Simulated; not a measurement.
# CdTe: one change and its effect

System: CdTe (2 atoms in the cell).
Method of the first run: Kohn-Sham DFT of a periodic cell, PBE, built-in PAW, no spin polarisation.

The structure derives from an entry of the Crystallography Open Database. Text and figures count atoms from 1; the logs count them from 0 in places.

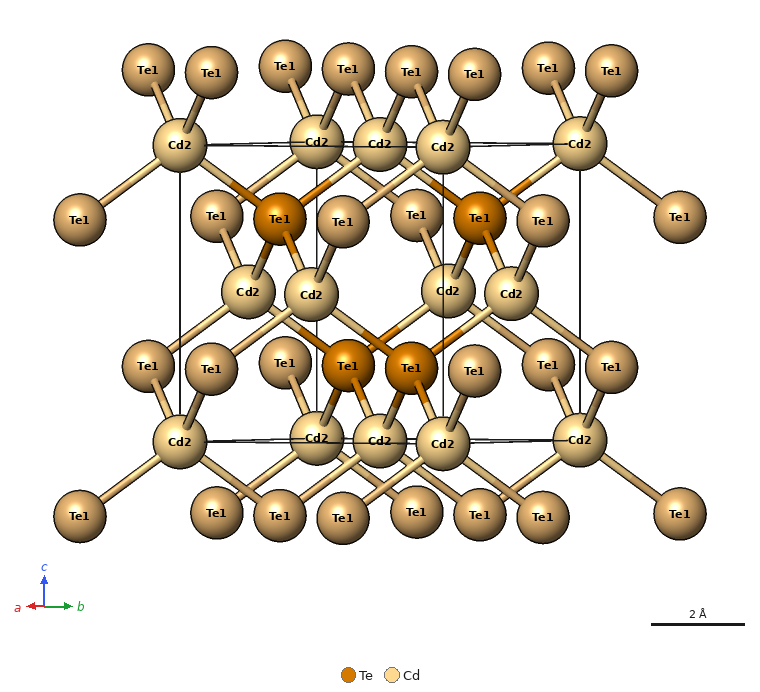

Fig. 1: The starting structure (ball-and-stick view of the cell 4 times as large as that of the calculation, set on its symmetry axes, seen at an oblique angle; neighbours outside the cell are drawn fainter; atoms are numbered from 1 in the order of the input). Near neighbours in the crystal (not all of them lie inside the picture): Te has 4 Cd at 2.78 Å; Cd has 4 Te at 2.78 Å.

## The input, the first run
```yaml
crystal:
  lattice:
    - [0.0, 3.205, 3.205]
    - [3.205, 0.0, 3.205]
    - [3.205, 3.205, 0.0]
  atoms:
    - { symbol: Te, position: [0.75, 0.75, 0.75] }
    - { symbol: Cd, position: [0.0, 0.0, 0.0] }
hamiltonian:
  xc: pbe
  pseudopotentials: { kind: paw }
kpoints:
  mp_grid: { grid: [7, 7, 7] }
scf:
  occupations: { method: fermi_dirac, width: 0.05 }
output:
  forces: true
  stress: true
relax:
  f_tol: 0.01
  max_steps: 40
  cell: { stress_tol: 0.05 }
```

Command:
```bash
dft run input.yaml --threads 2 --pin off --max-ram 5120MiB --backend cpu --events-out ev --progress --plain --runs-dir out
```

Hardware: 2 threads of Intel Xeon @ 2.50GHz (Skylake/Cascade Lake), 16 GiB of memory available, shared host.

## Output, shortened to warnings, some set-up lines, iterations and results (the first run)
```
Basis set: ecut = 420 eV, 1243 PW (Γ), exchange–correlation on 64×64×64 points (8 copies of the dense FFT grid, shifted against one another)
Symmetry: 24 space group operations
k-points: 20 of 343 (time reversal used)
Initial density: superposition of atomic densities (neutral atoms: chi_scale 0, normalization atom), corrected by the library's trained network
[...]
SCF iter   1: F=—  HF=-15235.257777 eV  |F-HF|=—  |Δ(HF+E_count)|=         —  Δρ=1.37e-3  dr2=2.98e-3  ethr=1.77e-3  ⟨swp⟩=6.1  Hψ=2092  notcnv=0
SCF iter   2: F=—  HF=-15235.257162 eV  |F-HF|=—  |Δ(HF+E_count)|=   6.15e-4  Δρ=5.40e-4  dr2=1.98e-4  ethr=8.29e-6  ⟨swp⟩=2.0  Hψ=824  notcnv=0
SCF iter   3: F=—  HF=-15235.257212 eV  |F-HF|=—  |Δ(HF+E_count)|=   5.04e-5  Δρ=2.08e-4  dr2=2.99e-5  ethr=5.51e-7  ⟨swp⟩=2.9  Hψ=788  notcnv=0
SCF iter   4: F=—  HF=-15235.257223 eV  |F-HF|=—  |Δ(HF+E_count)|=   1.09e-5  Δρ=6.90e-5  dr2=2.93e-6  ethr=8.30e-8  ⟨swp⟩=2.0  Hψ=616  notcnv=0
SCF iter   5: F=—  HF=-15235.257232 eV  |F-HF|=—  |Δ(HF+E_count)|=   8.88e-6  Δρ=1.59e-5  dr2=1.13e-7  ethr=8.13e-9  ⟨swp⟩=2.0  Hψ=621  notcnv=0
[... 27 lines ...]
SCF iter   4: F=—  HF=-15235.337380 eV  |F-HF|=—  |Δ(HF+E_count)|=   3.12e-5  Δρ=1.17e-5  dr2=1.35e-8  ethr=9.73e-10  ⟨swp⟩=2.0  Hψ=780  notcnv=0
SCF iter   5: F=—  HF=-15235.337383 eV  |F-HF|=—  |Δ(HF+E_count)|=   2.63e-6  Δρ=1.44e-6  dr2=3.50e-10  ethr=3.75e-11  ⟨swp⟩=2.0  Hψ=620  notcnv=0
SCF iter   6: F=-15235.337383 eV  HF=-15235.337383 eV  |F-HF|=3.64e-12  |Δ(HF+E_count)|=   3.43e-8  Δρ=1.28e-7  dr2=1.58e-11  ethr=1.00e-12  ⟨swp⟩=5.0  Hψ=2185  notcnv=0
SCF 5 converged in 6 iterations: F = -15235.337383 eV  dr2 = 1.58e-11
relax step   5: F+E_penalty+E_count = -15235.33738255 eV  Δ(F+E_penalty+E_count) = -1.249e-3 eV  max|allowed force component| = 4.684e-17 eV/Å  Δτ_max = 0.0000 Å  P = +0.015 …
basis re-selected at this cell: Δ(F+E_penalty+E_count) = -1.249e-3 eV, ΔP = -0.013 GPa vs the last step (what re-selecting the basis moved, of the pressure what is left beyond the Pulay correction that the steps carried, after the strain that the cell walked since its last selection, with what the …
SCF converged after 6 iterations
Free energy (F): -15235.337383 eV
Harris-Foulkes:  -15235.337383 eV  (|F-HF|=3.64e-12)
Internal energy: -15235.337359 eV  (E = F + TS)
E sigma→0 (E₀):  -15235.337371 eV
Entropy (-TS):   -0.000024 eV (-0.012 meV/atom)
Fermi energy:    6.934103 eV
--- Per-component energies (eV) ---
  E_band       = -814.991096
  E_kinetic    = 684.562679
  E_local      = -5554.935541  (includes V_loc(G=0)·N_el)
  E_nonlocal   = -276.739708
  E_hartree    = 2789.008377
  E_xc         = -300.463210
  E_vxc        = -324.992305  (∫ρ·V_xc dr)
  E_paw        = -8746.045073  (= ΣΔE_a)
  E_vpaw       = -920.902536  (= ΣTr[D̂ρ^β])
  E_aug_tail   = -0.000158  (compensation charges beyond the density's cutoff)
  E_ewald      = -3830.724725
  E_smearing   = -0.000024  (= −TS)
  E_closure    = -0.000000  (closes the sum)
  Σ components = -15235.337383   (vs F -15235.337383, Δ=0.00e0)
--- Forces (eV/Å), atoms counted from 1 ---
  atom   1  Te     0.00000000    -0.00000000    -0.00000000
  atom   2  Cd     0.00000000     0.00000000     0.00000000
  max |Σ_I F_I| component: 6.82e-17 eV/Å
--- Stress (GPa, compression-positive) ---
        0.014967       0.000000      -0.000000
        0.000000       0.014967       0.000000
       -0.000000       0.000000       0.014967
  P = ⅓ Tr σ = 0.0150 GPa (0.150 kbar)
--- Relaxed structure (4 steps of the walk, 4 accepted, 1 SCFs on fresh bases) ---
  F+E_penalty+E_count = -15235.33738255 eV   max|allowed force component| = 4.684e-17 eV/Å   (the final SCF, on the basis selected at the relaxed cell)
  cell:  # Å, volume = 72.4481 Å³
    - [3.558798904225513e-33, 3.308762597045351, 3.308762597045351]
    - [3.308762597045351, 5.4440865563968806e-33, 3.308762597045351]
    - [3.308762597045351, 3.308762597045351, 7.082567125724868e-33]
  atoms:
    - { symbol: Te, position: [0.7499999999999999, 0.7499999999999999, 0.7499999999999999] }
    - { symbol: Cd, position: [8.688217507831131e-34, -6.935551151784506e-34, -1.3896140394369679e-33] }
```

The second run used a changed input.

## The two runs side by side

| quantity | the first run | the second run |
| --- | --- | --- |
| outcome | converged | converged |
| free energy per atom (eV) | −7617.6687 | −7632.0697 |
| pressure (GPa) | 0.01 | 0.03 |
| volume per atom (Å³) | 36.22 | 35.22 |
| largest force (eV/Å) | 0.000 | 0.000 |
| SCF iterations | 27 | 31 |
| irreducible k-points | 20 | 20 |
| wall time (shared host) | 12 s | 27 s |

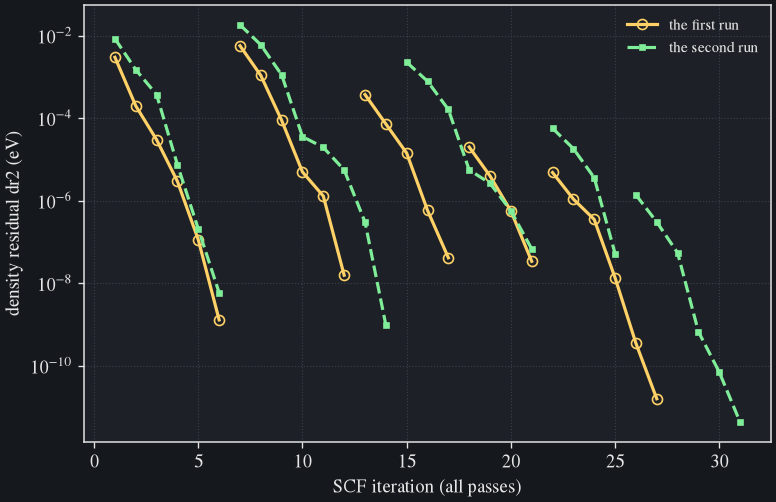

Fig. 2: Convergence of the two runs: density residual dr2 against the SCF iteration. A break in a curve parts two SCF passes. The first run takes 27 iterations in all, and the second run takes 31.

What was changed in the input?

The change (lines with − go, lines with + come):
```diff
-  xc: pbe
+  xc: r2scan
```

The total energies belong to different methods, so their difference says nothing on which is more stable or more accurate. The volume per atom goes from 36.22 to 35.22 Å³. The functional changes from PBE to r2SCAN. The SCF takes 31 iterations over all geometry steps against 27. The default cutoff goes from 420 to 500 eV with the change. On the same kind of shared host the second run took about 2.3 times as long.

## Output, shortened to warnings, some set-up lines, iterations and results (the second run)
```
Basis set: ecut = 500 eV, 1687 PW (Γ), exchange–correlation on 144×144×144 points (64 copies of the dense FFT grid, shifted against one another)
Symmetry: 24 space group operations
k-points: 20 of 343 (time reversal used)
Initial density: superposition of atomic densities (neutral atoms: chi_scale 0, normalization atom), corrected by the library's trained network
[...]
SCF iter   1: F=—  HF=-15264.087044 eV  |F-HF|=—  |Δ(HF+E_count)|=         —  Δρ=4.52e-3  dr2=8.42e-3  dr2_τ=1.09e-2  ethr=1.77e-3  ⟨swp⟩=6.0  Hψ=2109  notcnv=0
SCF iter   2: F=—  HF=-15264.094478 eV  |F-HF|=—  |Δ(HF+E_count)|=   7.43e-3  Δρ=2.32e-3  dr2=1.49e-3  dr2_τ=3.35e-4  ethr=2.34e-5  ⟨swp⟩=3.0  Hψ=1040  notcnv=0
SCF iter   3: F=—  HF=-15264.095017 eV  |F-HF|=—  |Δ(HF+E_count)|=   5.39e-4  Δρ=1.11e-3  dr2=3.71e-4  dr2_τ=4.82e-5  ethr=4.15e-6  ⟨swp⟩=2.0  Hψ=599  notcnv=0
SCF iter   4: F=—  HF=-15264.095227 eV  |F-HF|=—  |Δ(HF+E_count)|=   2.10e-4  Δρ=1.09e-4  dr2=7.39e-6  dr2_τ=4.18e-7  ethr=1.03e-6  ⟨swp⟩=2.0  Hψ=800  notcnv=0
SCF iter   5: F=—  HF=-15264.095220 eV  |F-HF|=—  |Δ(HF+E_count)|=   7.11e-6  Δρ=2.88e-5  dr2=2.06e-7  dr2_τ=2.01e-8  ethr=2.05e-8  ⟨swp⟩=2.0  Hψ=720  notcnv=0
[... 31 lines ...]
SCF iter   4: F=—  HF=-15264.139303 eV  |F-HF|=—  |Δ(HF+E_count)|=   1.91e-8  Δρ=2.07e-6  dr2=6.68e-10  dr2_τ=5.98e-10  ethr=1.51e-10  ⟨swp⟩=2.0  Hψ=780  notcnv=0
SCF iter   5: F=—  HF=-15264.139303 eV  |F-HF|=—  |Δ(HF+E_count)|=   2.74e-9  Δρ=4.97e-7  dr2=7.00e-11  dr2_τ=3.88e-11  ethr=1.86e-12  ⟨swp⟩=2.0  Hψ=800  notcnv=0
SCF iter   6: F=-15264.139303 eV  HF=-15264.139303 eV  |F-HF|=3.64e-12  |Δ(HF+E_count)|=  7.82e-11  Δρ=8.16e-8  dr2=4.29e-12  dr2_τ=6.33e-13  ethr=1.00e-12  ⟨swp⟩=6.7  …
SCF 5 converged in 6 iterations: F = -15264.139303 eV  dr2 = 4.29e-12
relax step   5: F+E_penalty+E_count = -15264.13930271 eV  Δ(F+E_penalty+E_count) = -1.316e-3 eV  max|allowed force component| = 3.932e-17 eV/Å  Δτ_max = 0.0000 Å  P = +0.034 …
basis re-selected at this cell: Δ(F+E_penalty+E_count) = -1.316e-3 eV, ΔP = +0.017 GPa vs the last step (what re-selecting the basis moved, of the pressure what is left beyond the Pulay correction that the steps carried, after the strain that the cell walked since its last selection, with what the …
SCF converged after 6 iterations
Free energy (F): -15264.139303 eV
Harris-Foulkes:  -15264.139303 eV  (|F-HF|=3.64e-12)
Internal energy: -15264.139303 eV  (E = F + TS)
E sigma→0 (E₀):  -15264.139303 eV
Entropy (-TS):   -0.000000 eV (-0.000 meV/atom)
Fermi energy:    7.345322 eV
--- Per-component energies (eV) ---
  E_band       = -841.368228
  E_kinetic    = 685.263428
  E_local      = -5496.613094  (includes V_loc(G=0)·N_el)
  E_nonlocal   = -275.674766
  E_hartree    = 2766.105610
  E_xc         = -283.221384
  E_vxc        = -357.280395  (∫ρ·V_xc dr)
  E_paw        = -8793.012795  (= ΣΔE_a)
  E_vpaw       = -953.497623  (= ΣTr[D̂ρ^β])
  E_aug_tail   = -0.000032  (compensation charges beyond the density's cutoff)
  E_vtau       = 24.222889  (kinetic-family band-sum trace: ∫τ·v_τ [+ j·A + Jᵃ·Aᵃ] dr)
  E_ewald      = -3866.706355
  E_core_change = -0.279915  (= ΣΔE_core)
  E_smearing   = -0.000000  (= −TS)
  E_closure    = -0.000000  (closes the sum)
  Σ components = -15264.139303   (vs F -15264.139303, Δ=0.00e0)
--- Forces (eV/Å), atoms counted from 1 ---
  atom   1  Te    -0.00000000    -0.00000000    -0.00000000
  atom   2  Cd     0.00000000     0.00000000     0.00000000
  max |Σ_I F_I| component: 5.09e-17 eV/Å
--- Stress (GPa, compression-positive) ---
        0.034413      -0.000000      -0.000000
       -0.000000       0.034413       0.000000
       -0.000000       0.000000       0.034413
  P = ⅓ Tr σ = 0.0344 GPa (0.344 kbar)
--- Relaxed structure (4 steps of the walk, 4 accepted, 1 SCFs on fresh bases) ---
  F+E_penalty+E_count = -15264.13930271 eV   max|allowed force component| = 3.932e-17 eV/Å   (the final SCF, on the basis selected at the relaxed cell)
  cell:  # Å, volume = 70.4443 Å³
    - [3.566760423026912e-33, 3.2779729119685084, 3.2779729119685084]
    - [3.2779729119685084, 9.018808498225192e-33, 3.2779729119685084]
    - [3.2779729119685084, 3.2779729119685084, 9.120715938883105e-33]
  atoms:
    - { symbol: Te, position: [0.7500000000000001, 0.7500000000000001, 0.7500000000000001] }
[...]
```
